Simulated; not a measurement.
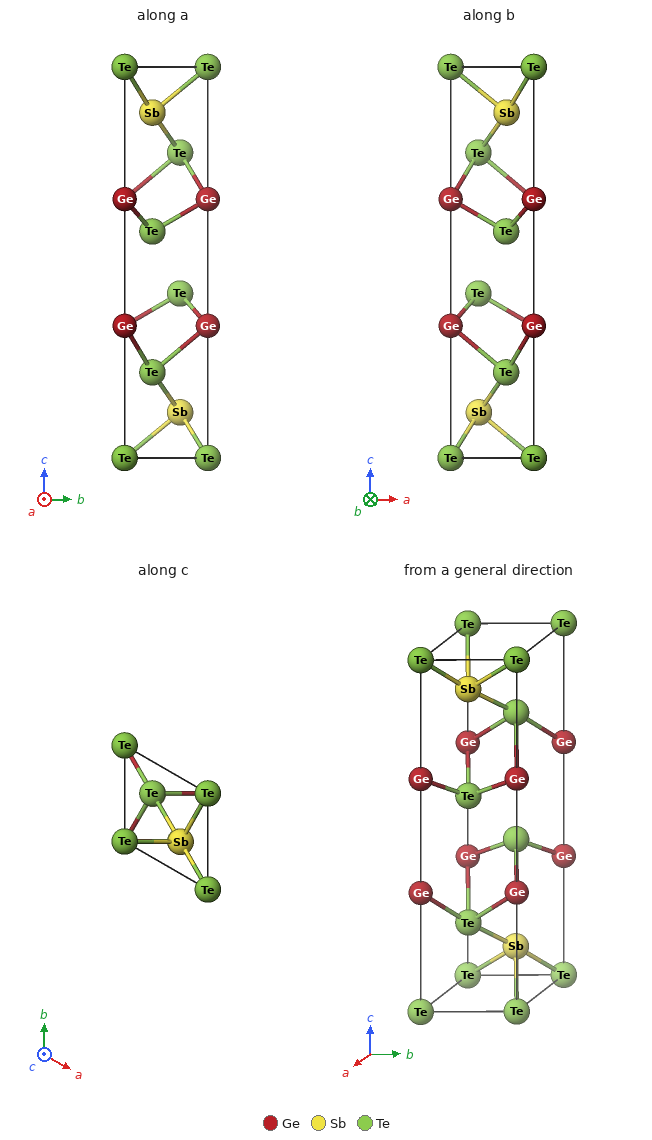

Ball-and-stick drawing of the structure, looking along the a axis, along the b axis, along the c axis and from a general direction. The lines enclose the unit cell; boundary atoms appear with their images.

Connected in the drawing: Ge–Te up to 3.35 Å, Sb–Te up to 3.60 Å (cut-off distances).

**What is the formula unit?**

Ge2Sb2Te5. The cell holds 2 Ge, 2 Sb, 5 Te, counting shared atoms by their share.

**How far does the bonding extend?**

The contacts within bonding distance build Ge2Sb2Te5 layers parallel to (001).

The model was built from a structure listed in the Materials Project. The cell was then strained or its atoms displaced on purpose. It was run through an electronic-structure code as a DFT input.

Timing: the PBEsol single point behind this (9 atoms in its input) needed 80 s (wall time) on 2 threads of Intel Xeon 6975P-C (Granite Rapids), with a peak memory of 2.3 GiB. The host was shared, and the program was a development build.
